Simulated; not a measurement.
## Mn$_{3}$Si: single-point calculation (part 2 of 2)

Continued. System: Mn$_{3}$Si (Fm-3m, 4 atoms in the cell). Method: DFT with PBEsol, PAW plane waves, Ueff = 4.73 eV on Mn d, spin-polarised; cutoff 420 eV, 5×5×5 k-mesh, Gaussian smearing of 0.0699 eV, collinear spins. The structure derives from an entry of the Crystallography Open Database.

Geometry of the input (Å; fractional positions):
```
0.0000  2.9000  2.9000
2.9000  0.0000  2.9000
2.9000  2.9000  0.0000
Si 0.0000  0.0000  0.0000
Mn 0.5000  0.5000  0.5000
Mn 0.2500  0.2500  0.2500
Mn 0.7500  0.7500  0.7500
```

## Log, continued
```
SCF iter   1: F=—  HF=-12218.735772 eV  |F-HF|=—  |Δ(HF+E_count)|=         —  Δρ=7.82e-6 (↑5.25e-6 ↓7.82e-6)  dr2=4.37e-9  dr2_m=1.82e-8  M=2.334 μB ∫|m|=11.237 μB  ethr=8.91e-12  ⟨swp⟩=1.0  Hψ=5825  notcnv=0
preconditioner: auto → none  [insulator: Δε(μ)=0.108 eV  Ē_g=9.017 eV  σ=0.070 eV  W_gap=0.50  n_scr=14 (ndim 8)  ℏωp=26.6 eV  f_vac=0.000  D(μ)=1.22/eV (n_scr^D=8)  ε∞_Penn≈9.7]
SCF iter   2: F=—  HF=-12218.816212 eV  |F-HF|=—  |Δ(HF+E_count)|=   8.04e-2  Δρ=2.58e-3 (↑2.39e-3 ↓2.58e-3)  dr2=4.08e-3  dr2_m=9.76e-4  M=2.775 μB ∫|m|=11.337 μB  ethr=2.04e-6  ⟨swp⟩=1.4  Hψ=5830  notcnv=0
SCF iter   3: F=—  HF=-12218.815559 eV  |F-HF|=—  |Δ(HF+E_count)|=   6.53e-4  Δρ=4.00e-4 (↑2.03e-4 ↓4.00e-4)  dr2=5.32e-5  dr2_m=2.50e-5  M=2.776 μB ∫|m|=11.328 μB  ethr=2.04e-6  ⟨swp⟩=1.9  Hψ=3514  notcnv=0
SCF iter   4: F=—  HF=-12218.815637 eV  |F-HF|=—  |Δ(HF+E_count)|=   7.73e-5  Δρ=3.47e-5 (↑3.47e-5 ↓1.34e-5)  dr2=3.74e-7  dr2_m=1.11e-7  M=2.776 μB ∫|m|=11.323 μB  ethr=2.98e-7  ⟨swp⟩=1.0  Hψ=2779  notcnv=0
SCF iter   5: F=-12218.815637 eV  HF=-12218.815637 eV  |F-HF|=2.01e-8  |Δ(HF+E_count)|=   4.38e-8  Δρ=5.04e-6 (↑4.13e-6 ↓5.04e-6)  dr2=1.50e-8  dr2_m=3.01e-9  M=2.776 μB ∫|m|=11.323 μB  ethr=2.04e-10  ⟨swp⟩=2.0  Hψ=3648  notcnv=0
SCF iter   6: F=-12218.815637 eV  HF=-12218.815637 eV  |F-HF|=2.01e-8  |Δ(HF+E_count)|=  1.09e-11  Δρ=5.05e-6 (↑4.13e-6 ↓5.05e-6)  dr2=1.50e-8  dr2_m=3.02e-9  M=2.776 μB ∫|m|=11.323 μB  ethr=3.06e-11  ⟨swp⟩=2.0  Hψ=3981  notcnv=0
SCF 2 converged in 6 iterations: F = -12218.815637 eV  dr2 = 1.50e-8
iter 1 solved again at ethr=3.07e-11 eV; its pass at ethr=3.10e-3 eV (dr2=1.50e-8 eV) is discarded
SCF iter   1: F=—  HF=-12218.815637 eV  |F-HF|=—  |Δ(HF+E_count)|=         —  Δρ=5.04e-6 (↑4.13e-6 ↓5.04e-6)  dr2=1.50e-8  dr2_m=3.01e-9  M=2.776 μB ∫|m|=11.323 μB  β_m=0.30  ethr=3.07e-11  ⟨swp⟩=1.4  Hψ=4449  notcnv=0
preconditioner: auto → none  [insulator: Δε(μ)=0.067 eV  Ē_g=9.063 eV  σ=0.070 eV  W_gap=0.50  n_scr=14 (ndim 8)  ℏωp=26.6 eV  f_vac=0.000  D(μ)=1.03/eV (n_scr^D=8)  ε∞_Penn≈9.6]
SCF iter   2: F=-12218.815637 eV  HF=-12218.815637 eV  |F-HF|=6.37e-10  |Δ(HF+E_count)|=   5.78e-9  Δρ=1.87e-6 (↑1.87e-6 ↓1.83e-6)  dr2=1.79e-9  dr2_m=1.21e-9  M=2.776 μB ∫|m|=11.323 μB  ethr=3.06e-11  ⟨swp⟩=7.9  Hψ=6556  notcnv=0
SCF 3 converged in 2 iterations: F = -12218.815637 eV  dr2 = 1.79e-9
Symmetry: 2 space group operations
k-points: 39 of 125 (time reversal used)
iter 1 solved again at ethr=3.64e-12 eV; its pass at ethr=2.04e-6 eV (dr2=1.79e-9 eV) is discarded
SCF iter   1: F=—  HF=-12218.815637 eV  |F-HF|=—  |Δ(HF+E_count)|=         —  Δρ=1.87e-6 (↑1.87e-6 ↓1.83e-6)  dr2=1.79e-9  dr2_m=1.21e-9  M=2.776 μB ∫|m|=11.323 μB  ethr=3.64e-12  ⟨swp⟩=1.0  Hψ=12738  notcnv=0
SCF iter   2: F=—  HF=-12218.814823 eV  |F-HF|=—  |Δ(HF+E_count)|=   8.13e-4  Δρ=3.06e-3 (↑3.06e-3 ↓3.01e-3)  dr2=1.74e-2  dr2_m=1.73e-4  M=2.786 μB ∫|m|=11.309 μB  ethr=2.04e-6  ⟨swp⟩=1.4  Hψ=10929  notcnv=0
preconditioner: auto → Kerker (q_TF=auto, 2.730 Å⁻¹)  [metal: Δε(μ)=0.059 eV  Ē_g=9.065 eV  σ=0.070 eV  W_gap=0.45  n_scr=14 (ndim 8)  ℏωp=26.6 eV  f_vac=0.000  D(μ)=1.23/eV (n_scr^D=8)]
spin=Collinear: Kerker preconditioning applied to the charge; magnetization (m = ρ↑ − ρ↓) channel mixes plain (no charge-response kernel on spin).
SCF iter   3: F=—  HF=-12218.815658 eV  |F-HF|=—  |Δ(HF+E_count)|=   8.35e-4  Δρ=4.98e-4 (↑4.66e-4 ↓4.98e-4)  dr2=4.23e-4  dr2_m=5.74e-6  M=2.776 μB ∫|m|=11.325 μB  ethr=2.04e-6  ⟨swp⟩=1.0  Hψ=7126  notcnv=0
SCF iter   4: F=—  HF=-12218.815633 eV  |F-HF|=—  |Δ(HF+E_count)|=   2.54e-5  Δρ=5.00e-5 (↑5.00e-5 ↓2.63e-5)  dr2=1.37e-6  dr2_m=2.65e-7  M=2.776 μB ∫|m|=11.323 μB  ethr=1.07e-6  ⟨swp⟩=1.0  Hψ=5936  notcnv=0
an SCF along what the orbitals of the run's state read of its open shells (or to have them read: on a GPU, or by another smearing), with 46 of the crystal's symmetry operations given up (39 k-points in place of 10), reached no lower state that the run goes on to. This is no proof of a minimum
WARN: an SCF from ferromagnetic starting moments (0.00, 4.13, 3.35, 3.35 Bohr magnetons, atom by atom) was not made, by what the run has read of turns of its moments that order reads lower: the deck asks for what bars it, or types moments that do (magnetization.spin_polarized, in the input reference, names some of the keys), or the run goes by scf.lower_state_search: light, the default, which as a rule tries one only behind a close that has lost an order of both signs, or on which an open d or half-filled 4f shell of a PAW file has lost a moment that was set nearer to Hund's than to what is left; or, under a Hubbard U, one that names an f shell that the input leaves bare beside given moments, or a larger moment for a shell of low spin that is given one. standard, with a start from the atoms, tries one behind each close (in a relaxation, ahead of its steps or at their end). To set out from that order, type those moments (crystal.atoms[].spin; where shells were raised to Hund's moment, beside crystal.symmetry.detect: false) under scf.lower_state_search: light. The bands of the close that named these starting moments, or of the one ahead of a search that led to it (under cold or Methfessel-Paxton smearing those of the Gaussian ahead of it) read a cost of -533.39 meV for the turn to them, carried on from a small turn (-533.39 by the pairs of d shells alone)
SCF converged after 2 iterations
Magnetization: 2.7760 μB (25.8880 up, 23.1120 down)
Absolute magnetization: 11.3235 μB (∫|ρ↑−ρ↓|, with the PAW one-centre terms)
Spin contamination: 4.2086 ħ² per cell (⟨S²⟩ above its minimum at these occupations)
Per-site moments (μB) at R_I (Å): [(-0.10108426636328073, 1.0359670637454121), (-3.901410528919277, 1.0359670637454124), (3.33956565490453, 1.0359670637454124), (3.3434972148470075, 1.0359670637454121)]
Free energy (F): -12218.815637 eV
Harris-Foulkes:  -12218.815637 eV  (|F-HF|=6.37e-10)
Internal energy: -12218.813111 eV  (E = F + TS)
E sigma→0 (E₀):  -12218.814374 eV
Entropy (-TS):   -0.002525 eV (-0.631 meV/atom)
Fermi energy:    17.494008 eV
--- Per-component energies (eV) ---
  E_band       = -609.184779
  E_kinetic    = 962.499537
  E_local      = -5893.638870  (includes V_loc(G=0)·N_el)
  E_nonlocal   = 773.790716
  E_hartree    = 2486.920106
  E_xc         = -396.545458
  E_vxc        = -486.363108  (∫ρ·V_xc dr)
  E_hubbard    = 7.010371  (on-site DFT+U / exact-exchange correction)
  E_vhub       = -29.336922  (the Hubbard potential's part of the band-sum identity)
  E_paw        = -4320.623869  (= ΣΔE_a)
  E_vpaw       = -909.978933  (= ΣTr[D̂ρ^β])
  E_aug_tail   = -0.000024  (compensation charges beyond the density's cutoff)
  E_ewald      = -5838.766131
  E_core_change = 0.540512  (= ΣΔE_core)
  E_smearing   = -0.002525  (= −TS)
  E_closure    = 0.000000  (closes the sum)
  Σ components = -12218.815637   (vs F -12218.815637, Δ=0.00e0)
--- Forces (eV/Å), atoms counted from 1 ---
  atom   1  Si     0.00000000     0.00000000     0.00000000
  atom   2  Mn     0.00000000     0.00000000    -0.00000000
  atom   3  Mn     0.00000000     0.00000000     0.00000000
  atom   4  Mn     0.00000000     0.00000000    -0.00000000
  max |Σ_I F_I| component: 1.34e-17 eV/Å
--- Stress (GPa, compression-positive) ---
       29.195121       0.000000       0.000000
        0.000000      28.954435       0.000000
        0.000000       0.000000      28.954435
  P = ⅓ Tr σ = 29.0347 GPa (290.347 kbar)
--- Band table (eV; the first three rows and the last of 36) ---
  k-point 0 ↑: bands = ["-63.2063", "-63.1807", "-60.1096", "-32.4955", "-32.3163", "-32.3163", "-31.9026", "-31.9026", "-31.7040", "-29.1093", "-29.0954", "-29.0954", "5.6078", "10.2012", "10.2237", "10.2237", "10.8654", "10.8827", "13.4231", "13.4335", "13.4335", "14.5151", "14.5250", "16.8815", "16.8815", "16.9217", "19.8212", "19.8297", "19.8955", "20.2236", "20.2316", "20.2316", "23.2006", "23.2006", "23.2317", "25.4105"]
  k-point 1 ↑: bands = ["-63.2041", "-63.1823", "-60.1106", "-32.4984", "-32.3190", "-32.3188", "-31.9063", "-31.9061", "-31.7073", "-29.1047", "-29.0917", "-29.0894", "6.0765", "10.0223", "10.4457", "10.4570", "11.1151", "11.1292", "13.2322", "13.2473", "13.2897", "13.8894", "13.9018", "15.3699", "17.2235", "17.2436", "19.3159", "19.3218", "19.5043", "20.8986", "20.9893", "20.9931", "22.5549", "22.5653", "22.6631", "25.3791"]
  k-point 2 ↑: bands = ["-63.1991", "-63.1861", "-60.1124", "-32.5030", "-32.3233", "-32.3229", "-31.9126", "-31.9124", "-31.7133", "-29.0975", "-29.0857", "-29.0782", "7.0185", "9.7979", "10.9675", "10.9718", "11.7415", "11.7475", "12.6811", "12.7135", "12.7763", "12.9529", "12.9653", "13.5817", "17.4485", "17.4582", "19.1812", "19.3803", "19.3842", "19.9343", "21.1957", "21.2012", "21.6731", "21.6758", "24.7980", "26.7584"]
  k-point 17 ↓: bands = ["-64.3756", "-59.5576", "-59.5502", "-33.2762", "-33.2717", "-33.2679", "-28.6442", "-28.6258", "-28.6249", "-28.4746", "-28.4691", "-28.4163", "7.8324", "10.2651", "10.5927", "10.9078", "11.6211", "12.0031", "13.0032", "13.4480", "14.1302", "16.2881", "16.7672", "17.9320", "18.2790", "19.0507", "19.3418", "19.5614", "19.7030", "20.3433", "21.1151", "23.4349", "24.2175", "24.3431", "26.2364", "27.1364"]
Occupation matrices written to [file]
```

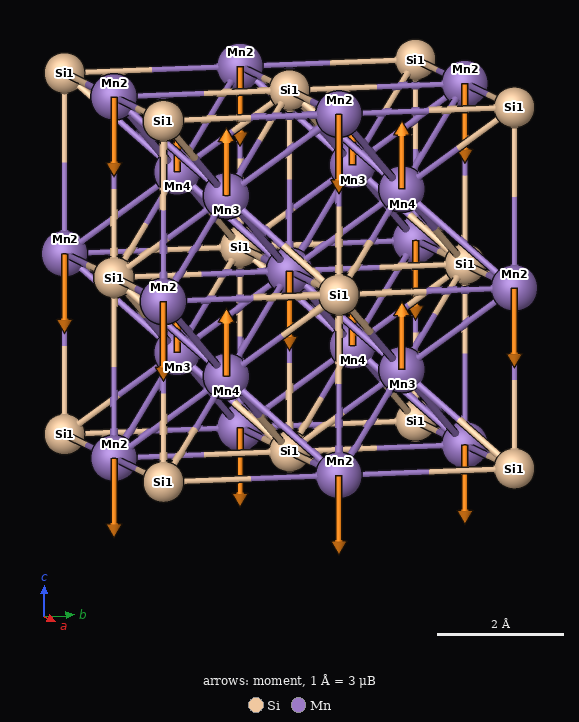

*Magnetic moments of the sites as orange arrows (ball-and-stick view of the cell 4 times as large as that of the calculation, set on its symmetry axes, seen slightly off an axis; atoms are numbered from 1 in the order of the input); small moments hardly show. The run is collinear, so the axis drawn is arbitrary.*

Site moments: Mn2 (−3.90 μB); Mn3, Mn4 (3.34 μB); Si1 (−0.10 μB). They are counted near the atoms and needn't add up to the moment of the cell.

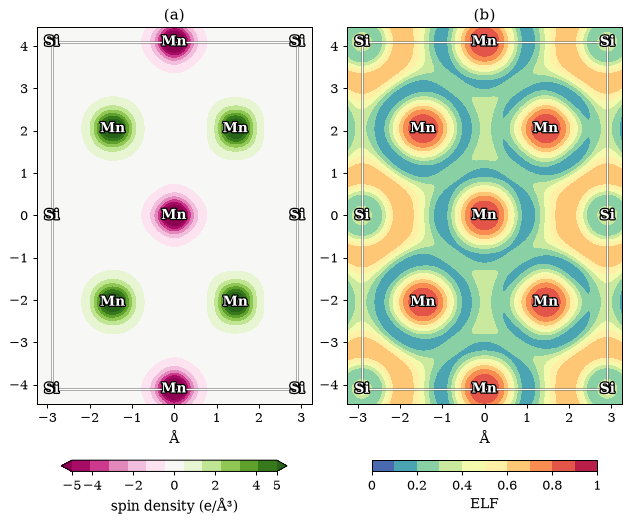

*(a) magnetisation density (up minus down); (b) electron localisation function on the (110) plane of the conventional cell of the magnetic structure.*

The plane passes through Si and Mn nuclei. Mn–Mn (2.51 Å): the ELF is about 0.25 at the midpoint (no shared electron pair). Mn–Si (2.51 Å): the ELF is about 0.40 at the midpoint. Mn–Si (2.90 Å): the ELF is about 0.40 at the midpoint. The strong features right at Mn lie inside the PAW spheres (semicore, d or f shells) and say nothing about bonding. The largest spin moments sit on Mn: +3.3 μB (×8) and −3.9 μB (×4) in one cell of 16 atoms: ferrimagnetic. The cell of the calculation (4 atoms) carries 2.8 μB net. The plotted fields are those of the smooth pseudo-waves, so they aren't physical inside the PAW spheres.

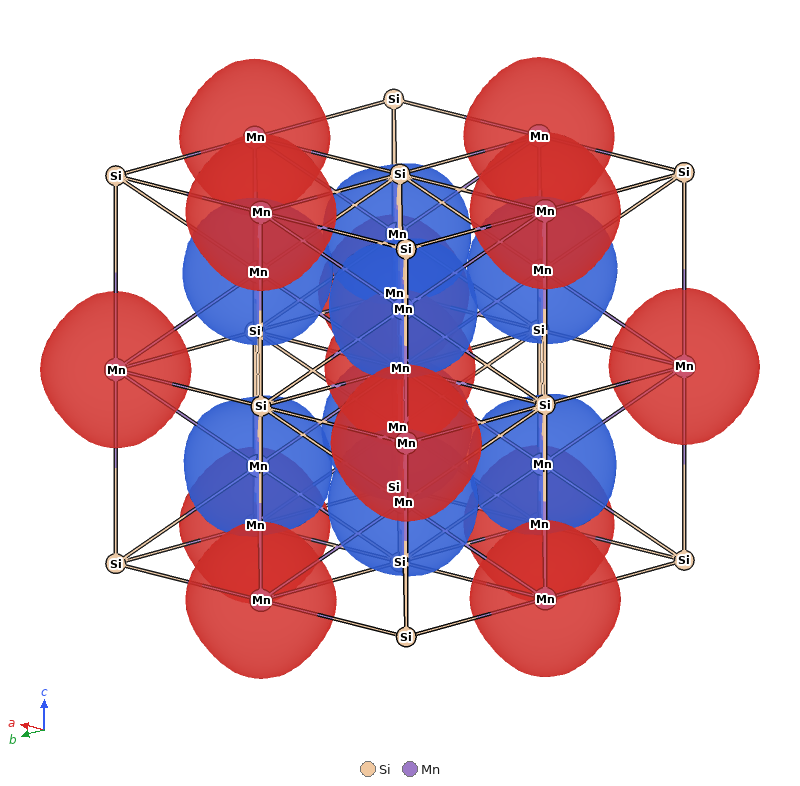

*Isosurfaces of the spin density at +0.1 (blue) and −0.1 e/Å³ (red), seen at an oblique angle. Sticks mark near contacts. The outline is the cell set on symmetry axes of the magnetic structure.*

The largest spin moments sit on Mn: +3.3 μB (×8) and −3.9 μB (×4) in one cell of 16 atoms: ferrimagnetic. The cell of the calculation (4 atoms) carries 2.8 μB net.

## Results in brief

```json
{"quantity": "outcome", "value": "converged"}
{"quantity": "space group (tolerance 0.01 Å)", "value": "Fm-3m (225)"}
{"quantity": "electrons treated", "value": "49"}
{"quantity": "free energy", "value": "−12218.8156 eV"}
{"quantity": "Fermi energy", "value": "17.494 eV"}
{"quantity": "net moment of the cell", "value": "2.78 μB"}
{"quantity": "integrated absolute moment", "value": "11.32 μB"}
{"quantity": "pressure", "value": "29.03 GPa"}
{"quantity": "largest force (length of the vector)", "value": "under 0.001 eV/Å"}
{"quantity": "hardware", "value": "1 thread of an x86-64 CPU, shared host"}
{"quantity": "wall time", "value": "43 s"}
{"quantity": "peak memory", "value": "0.77 GiB"}
```

## Notes

The electronic state found may not be the lowest one. The program warns: another magnetic order may lie lower; no lower state was ruled out. The cell is under a pressure of 29 GPa at this level, so it is not at its volume of zero pressure.
